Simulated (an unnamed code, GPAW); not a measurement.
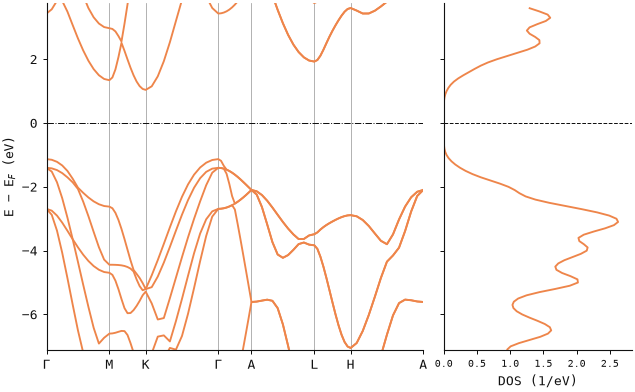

Band structure and density of states. Energies are counted from the Fermi level. The path runs straight from each named point to the next. The DOS curve is built from the levels of the k mesh with Gaussians 0.55 eV wide, which also blur the band edges; ripples of that width can come from the mesh.

Which of these calculations gave it?
A. wurtzite SiC, space group P6_3mc, 4 atoms in the cell (a = 3.076 Å, c = 5.048 Å (hexagonal axes)); PBEsol
B. CdI2-type SnSe$_{2}$, space group P-3m1, 3 atoms in the cell (a = 3.811 Å, c = 6.136 Å (hexagonal axes)); TPSS+SOC
C. BaHCl, space group P4/nmm (No. 129), 6 atoms in the cell (a = 4.408 Å, c = 7.202 Å (tetragonal axes)); LDA

Answer. A. A semiconductor. The gap along this path is 2.17 eV and indirect, from the valence-band top at Γ to the conduction-band bottom at K; the smallest direct gap is 3.96 eV, at M. The top valence level at Γ is a single band, not degenerate (spin aside). The direct gaps are 6.25 eV at K, 5.41 eV at L and 3.96 eV at M. A hexagonal (primitive) lattice: the path Γ–M–K–Γ–A–L–H–A runs through the special points of its Brillouin zone.

Computed with the unnamed code: PBEsol, all-electron LAPW, no spin polarisation, no spin-orbit coupling, 10×10×5 k mesh.

LDA, GGA and most meta-GGA functionals understate gaps.

Wall times: PBEsol band structure in the unnamed code (4 atoms), 18 s on 2 threads of Intel Xeon Platinum 8375C (Ice Lake); LDA band structure in the unnamed code (6 atoms), 20 s on 4 threads of Intel Xeon at 2.5 GHz (Skylake/Cascade Lake). Each time covers all that its run computed. The hosts were shared with other jobs. The unnamed code was a development build.
